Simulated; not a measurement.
Run report: AlFe, single-point calculation

The run: single-point calculation of AlFe (Pm-3m, 2 atoms in the cell). Method and program: DFT LDA, scalar-relativistic, plane waves, PAW, spin-polarised.

The structure derives from an entry of the Crystallography Open Database. Figures and captions count atoms from 1; the log counts them from 0 in places.

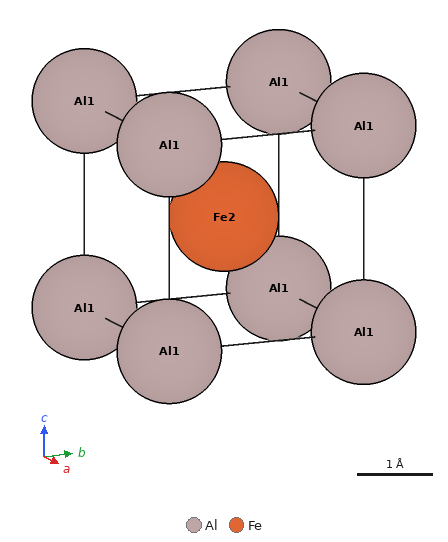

Fig. 1: The structure as given in the input (spheres-only view of the cell of the calculation, seen slightly off an axis; atoms are numbered from 1 in the order of the input).

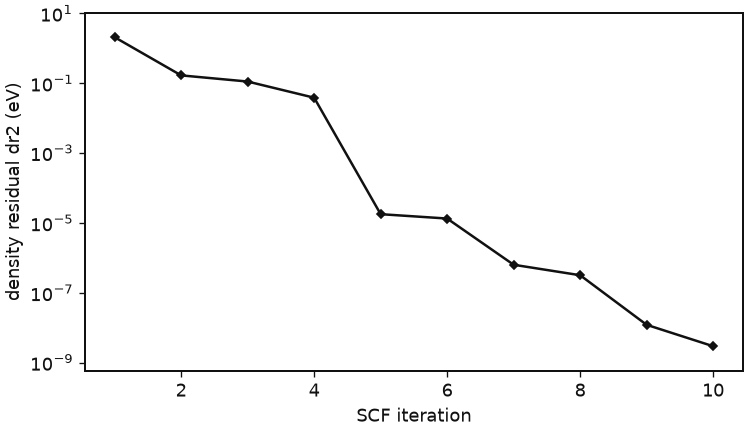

Fig. 2: Convergence of the self-consistent field: density residual dr2 against the SCF iteration. The residual falls at every step.

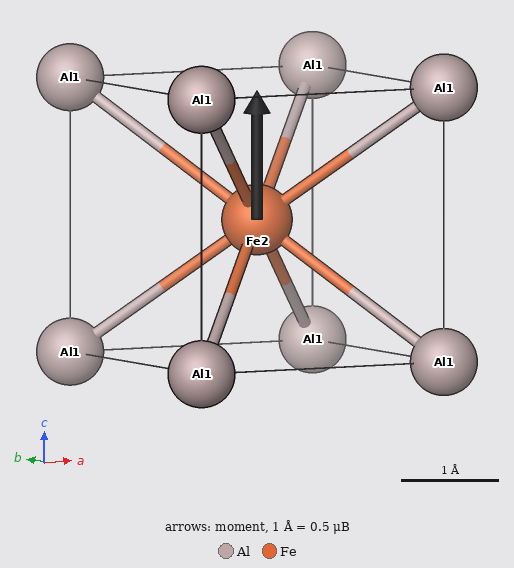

Fig. 3: Magnetic moments of the sites as black arrows (ball-and-stick view of the cell of the calculation, seen at an oblique angle; atoms are numbered from 1 in the order of the input); small moments hardly show. The run is collinear, so the axis drawn is arbitrary. Site moments: Fe2 (0.68 μB). They are counted near the atoms and needn't add up to the moment of the cell.

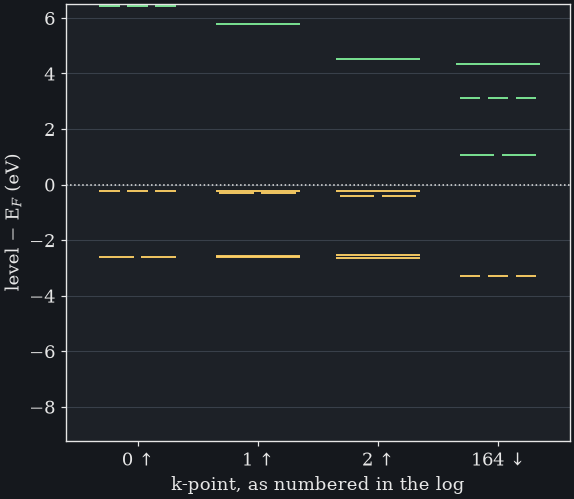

Fig. 4: Kohn–Sham levels near the Fermi level (dotted) at the few k-points that the log prints; levels within 0.02 eV of each other stand side by side. The system is metallic on the full mesh.

These pictures come from the run below.

Input
```yaml
crystal:
  lattice:
    - [2.8527167328, 0.0, 0.0]
    - [0.0, 2.8527167328, 0.0]
    - [0.0, 0.0, 2.8527167328]
  atoms:
    - { symbol: Al, position: [0.0, 0.0, 0.0] }
    - { symbol: Fe, position: [0.5, 0.5, 0.5], spin: 0.73 }
basis:
  ecutwfc: 420
  ecutrho_ratio: 4
kpoints:
  mp_grid: { grid: [16, 16, 16] }
hamiltonian:
  xc: lda
scf:
  occupations: { method: gaussian, width: 0.05 }
output:
  forces: true
  stress: true
  eigenvalues: true
  populations: true
magnetization:
  spin_polarized: true
```

Run as:
```bash
dft run input.yaml --threads 2 --pin off --max-ram 5120MiB --backend cpu --events-out ev --progress --plain --runs-dir out
```

Log
```
Engine: dft, x86_64-unknown-linux-gnu
Pseudopotentials: kind: paw
Pseudopotential: Al, paw, valence charge 3, recommended cutoff 420 eV (normal), Al.paw
Pseudopotential: Fe, paw, valence charge 16, recommended cutoff 420 eV (normal), Fe.paw
Functional definition: SPW92
  exchange = slater_x
  correlation = pw_c
Crystal: 2 atoms, lattice volume = 23.215 Å³
Basis set: ecut = 420 eV, 461 PW (Γ)
Bands: 14, of which v1, the nominal top of the filled ones, is band 10 counted from 1 (9 counted from 0)
Symmetry: 48 space group operations
Space group: Pm-3m (ITA 221), of the structure as read, at distance tolerance 2.9e-5 Å
Magnetic group: BNS 221.92 (UNI 1594), of the structure as read, at distance tolerance 2.9e-5 Å
k-points: 165 of 4096
Non-local potential: Al, projectors of the file, l = 0: 2, l = 1: 2, l = 2: 1
Non-local potential: Fe, projectors of the file, l = 0: 3, l = 1: 2, l = 2: 3, l = 3: 1
PAW form: soft (Blöchl's): semilocal exchange-correlation on the pseudo side does not see the compensation charge
PAW frozen core: Al, regenerated for the run's functional, and the local potential with it (the file was generated under x = pbe(κ = 0.804, μ = 0.2195149727645171), c = pbe(β = 0.06672455060314922))
PAW frozen core: Fe, regenerated for the run's functional, and the local potential with it (the file was generated under x = pbe(κ = 0.804, μ = 0.2195149727645171), c = pbe(β = 0.06672455060314922))
PAW one-centre angular grid: Al, 110 points (default); XC on 64 Gauss nodes
PAW one-centre angular grid: Fe, 590 points (default); XC on 64 Gauss nodes
Initial density: superposition of atomic densities (chi_scale 0.1, normalization cell)
Starting moments: Σ|m| = 0.73 μB on 1 of 2 sites
Initial wavefunctions: pseudopotential atomic-orbital guess
Functional: x = slater, c = lda
SCF iter   1: F=—  HF=-4933.264414 eV  |F-HF|=—  |Δ(HF+E_count)|=         —  Δρ=6.23e-2 (↑6.23e-2 ↓5.84e-2)  dr2=2.04e0  dr2_m=1.49e-2  M=0.664 μB ∫|m|=0.709 μB  β_m=0.30  ethr=3.10e-3  ⟨swp⟩=4.4  Hψ=21517  notcnv=0
Mixer restart at iter 1: flushing history
preconditioner: auto → none  [metal: Δε(μ)=0.005 eV  Ē_g=7.868 eV  σ=0.050 eV  W_gap=0.05  n_scr=6 (ndim 8)  ℏωp=25.6 eV  f_vac=0.000  D(μ)=2.50/eV (n_scr^D=32)  sad-step TF]
SCF iter   2: F=—  HF=-4932.416057 eV  |F-HF|=—  |Δ(HF+E_count)|=   8.48e-1  Δρ=2.28e-2 (↑2.28e-2 ↓2.01e-2)  dr2=1.65e-1  dr2_m=4.09e-2  M=0.785 μB ∫|m|=0.848 μB  β_m=0.32  ethr=3.10e-3  ⟨swp⟩=2.6  Hψ=10637  notcnv=0  defer=99
SCF iter   3: F=—  HF=-4932.835707 eV  |F-HF|=—  |Δ(HF+E_count)|=   4.20e-1  Δρ=1.74e-2 (↑1.74e-2 ↓8.66e-3)  dr2=1.10e-1  dr2_m=1.35e-2  M=0.765 μB ∫|m|=0.831 μB  β_m=0.62  ethr=8.68e-4  ⟨swp⟩=2.0  Hψ=6423  notcnv=0  defer=101
SCF iter   4: F=—  HF=-4933.560318 eV  |F-HF|=—  |Δ(HF+E_count)|=   7.25e-1  Δρ=7.76e-3 (↑4.44e-3 ↓7.76e-3)  dr2=3.79e-2  dr2_m=8.09e-4  M=0.688 μB ∫|m|=0.761 μB  β_m=0.81  ethr=5.80e-4  ⟨swp⟩=3.1  Hψ=9428  notcnv=0  defer=98
SCF iter   5: F=—  HF=-4933.647373 eV  |F-HF|=—  |Δ(HF+E_count)|=   8.71e-2  Δρ=3.44e-4 (↑3.44e-4 ↓2.62e-4)  dr2=1.76e-5  dr2_m=1.06e-5  M=0.661 μB ∫|m|=0.733 μB  β_m=0.88  ethr=2.00e-4  ⟨swp⟩=2.5  Hψ=9513  notcnv=0  defer=100
SCF iter   6: F=—  HF=-4933.647814 eV  |F-HF|=—  |Δ(HF+E_count)|=   4.42e-4  Δρ=3.43e-4 (↑3.43e-4 ↓1.03e-4)  dr2=1.32e-5  dr2_m=5.80e-6  M=0.660 μB ∫|m|=0.731 μB  β_m=0.94  ethr=9.25e-8  ⟨swp⟩=2.4  Hψ=8444  notcnv=0  defer=98
SCF iter   7: F=—  HF=-4933.647828 eV  |F-HF|=—  |Δ(HF+E_count)|=   1.38e-5  Δρ=9.55e-5 (↑9.55e-5 ↓5.76e-5)  dr2=6.28e-7  dr2_m=1.21e-6  M=0.660 μB ∫|m|=0.731 μB  β_m=0.97  ethr=6.97e-8  ⟨swp⟩=2.1  Hψ=6208  notcnv=0  defer=98
SCF iter   8: F=—  HF=-4933.647829 eV  |F-HF|=—  |Δ(HF+E_count)|=   9.89e-7  Δρ=2.89e-5 (↑2.89e-5 ↓2.02e-5)  dr2=3.15e-7  dr2_m=4.32e-9  M=0.660 μB ∫|m|=0.731 μB  β_m=0.94  ethr=3.30e-9  ⟨swp⟩=2.0  Hψ=6316  notcnv=0  defer=98
SCF iter   9: F=—  HF=-4933.647829 eV  |F-HF|=—  |Δ(HF+E_count)|=   7.87e-8  Δρ=8.27e-6 (↑1.56e-6 ↓8.27e-6)  dr2=1.20e-8  dr2_m=4.06e-9  M=0.660 μB ∫|m|=0.731 μB  β_m=0.86  ethr=5.26e-10  ⟨swp⟩=3.4  Hψ=17103  notcnv=0
SCF iter  10: F=-4933.647829 eV  HF=-4933.647829 eV  |F-HF|=2.72e-9  |Δ(HF+E_count)|=  1.98e-10  Δρ=1.87e-6 (↑1.87e-6 ↓1.86e-6)  dr2=2.93e-9  dr2_m=3.14e-12  M=0.660 μB ∫|m|=0.731 μB  ethr=6.30e-11  ⟨swp⟩=3.0  Hψ=11329  notcnv=0
SCF 1 converged in 10 iterations: F = -4933.647829 eV  dr2 = 2.93e-9
  greatest PAW one-centre occupation: 1.002 electrons in one spin orbital (limit 2), on the Fe atom at site 1 (counted from 0), in its partial waves of l = 1
SCF converged after 10 iterations
Magnetization: 0.6600 μB (9.8300 up, 9.1700 down)
Absolute magnetization: 0.7306 μB (∫|ρ↑−ρ↓|, with the PAW one-centre terms)
Spin contamination: 0.0053 ħ² per cell (⟨S²⟩ above its minimum at these occupations)
Per-site moments (μB) at R_I (Å): [(-0.019700734633069605, 1.0190916286673697), (0.6751266376497815, 1.0190916286673697)]
Free energy (F): -4933.647829 eV
Harris-Foulkes:  -4933.647829 eV  (|F-HF|=2.72e-9)
Internal energy: -4933.644816 eV  (E = F + TS)
E sigma→0 (E₀):  -4933.646323 eV
Entropy (-TS):   -0.003013 eV (-1.506 meV/atom)
Fermi energy:    14.097679 eV
--- Per-component energies (eV) ---
  E_band       = -242.992264
  E_kinetic    = 383.750692
  E_local      = -2727.057075  (includes V_loc(G=0)·N_el)
  E_nonlocal   = 231.209018
  E_hartree    = 1178.328823
  E_xc         = -159.318938
  E_vxc        = -184.544188  (∫ρ·V_xc dr)
  E_paw        = -1749.074404  (= ΣΔE_a)
  E_vpaw       = -303.012801  (= ΣTr[D̂ρ^β])
  E_aug_tail   = 0.000715  (compensation charges beyond the density's cutoff)
  E_ewald      = -2091.940899
  E_core_change = 0.457252  (= ΣΔE_core)
  E_smearing   = -0.003013  (= −TS)
  E_closure    = 0.000000  (closes the sum)
  Σ components = -4933.647829   (vs F -4933.647829, Δ=0.00e0)
--- Forces (eV/Å), atoms counted from 1 ---
  atom   1  Al    -0.00000000     0.00000000     0.00000000
  atom   2  Fe     0.00000000    -0.00000000     0.00000000
  max |Σ_I F_I| component: 2.08e-29 eV/Å
--- Stress (GPa, compression-positive) ---
       -7.381369       0.000000       0.000000
       -0.000000      -7.381369       0.000000
        0.000000       0.000000      -7.381369
  P = ⅓ Tr σ = -7.3814 GPa (-73.814 kbar)
--- Band table (eV; the first three rows and the last of 330) ---
  k-point 0 ↑: bands = ["-71.7505", "-38.2017", "-38.2017", "-38.2017", "3.5891", "11.4885", "11.4885", "13.8476", "13.8476", "13.8476", "20.5399", "20.5399", "20.5399", "23.5652"]
  k-point 1 ↑: bands = ["-71.7503", "-38.2044", "-38.2015", "-38.2015", "3.6639", "11.4847", "11.5107", "13.8009", "13.8009", "13.8526", "19.8680", "20.6485", "20.6485", "23.5429"]
  k-point 2 ↑: bands = ["-71.7497", "-38.2119", "-38.2009", "-38.2009", "3.8872", "11.4568", "11.5749", "13.6732", "13.6732", "13.8666", "18.6176", "20.9625", "20.9625", "23.4772"]
  k-point 164 ↓: bands = ["-71.0032", "-37.5484", "-37.5484", "-37.5484", "10.8125", "10.8125", "10.8125", "15.1669", "15.1669", "17.1975", "17.1975", "17.1975", "18.4265", "20.6625"]
--- Löwdin populations: 2 sites ---
  site symbol       q [e]    m [muB]
     0     Al      3.1165    -0.0485
     1     Fe     15.7306     0.7064
  spilling = 0.008049 (of n_electrons = 19.000000)
```

File populations.tsv
```
# site	symbol	l	j	q_up	q_dn
# orbitals = lowdin
# n_electrons = 19.000000
# spilling = 0.008049
0	Al	0_3S	-	0.421014	0.435691
0	Al	1_3P	-	1.112967	1.146837
1	Fe	0_3S	-	0.977098	0.977566
1	Fe	0_4S	-	0.242355	0.243066
1	Fe	1_3P	-	2.993505	2.993263
1	Fe	2_3D	-	4.005516	3.298201
```

Summary

```tsv
quantity	value
outcome	converged
space group (tolerance 0.01 Å)	Pm-3m (221)
electrons treated	19
free energy	−4933.6478 eV
Fermi energy	14.098 eV
gap on the k-point mesh	none (metallic)
net moment of the cell	0.66 μB
integrated absolute moment	0.73 μB
pressure	−7.38 GPa
largest force (length of the vector)	under 0.001 eV/Å
hardware	2 threads of AMD EPYC (Zen 3), 189 GiB of memory available, shared host
wall time	11 s (CPU time 19 s)
peak memory	0.41 GiB
```

The cell is under a tension of 7.4 GPa at this level, so it is not at its volume of zero pressure.
